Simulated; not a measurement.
Start from this file.

```
CELL_PARAMETERS angstrom
3.62967 0.00000 0.00000
0.00000 4.22372 0.00000
0.00000 0.00000 28.34852
ATOMIC_POSITIONS crystal
Si 0.00000 0.55075 0.26519
Si 0.50000 0.05075 0.26519
Ti 0.00000 0.05075 0.33608
Ti 0.50000 0.55075 0.33608
Si 0.00000 0.55075 0.40221
Si 0.50000 0.05075 0.40221
Ti 0.50000 0.55075 0.46920
Ti 0.00000 0.05075 0.46920
Si 0.00000 0.55075 0.53657
Si 0.50000 0.05075 0.53657
Ti 0.00000 0.05075 0.60400
Ti 0.50000 0.55075 0.60400
Si 0.00000 0.55075 0.67166
Si 0.50000 0.05075 0.67166
Ti 0.50000 0.55075 0.73481
Ti 0.00000 0.05075 0.73481
```

**What would you see if this were drawn?**

The stoichiometry is TiSi. It has 16 atoms to the cell (8 Ti, 8 Si). The coordination, counted out to bonding distance, is Ti 8 to 12 (mean 11.0) and Si 4 to 8 (mean 7.0). The contacts within bonding distance build TiSi layers parallel to (001).

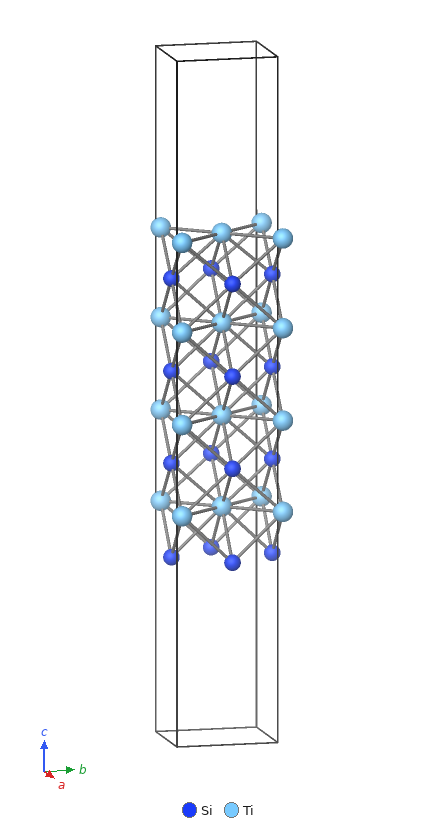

The crystal in a ball-and-stick representation, seen slightly off an axis. Lines trace the edges of the simulation cell.

The structure was taken from a structure based on an entry of the Crystallography Open Database, from which, or from its relaxed cell, a slab was cut. The atoms were relaxed in a fixed cell with DFT PBE, scalar-relativistic, plane waves, PAW.

Time and hardware: the PBE relaxation behind this (16 atoms in its input) took 2 min of wall time on 2 threads of Intel Xeon 6975P-C (Granite Rapids), with a peak memory of 1.2 GiB. The command was `dft run input.yaml --threads 2 --pin off --max-ram 5120MiB --backend cpu --events-out ev --progress --plain --runs-dir out`. The host was shared, so the time is rough. The program was a development build.
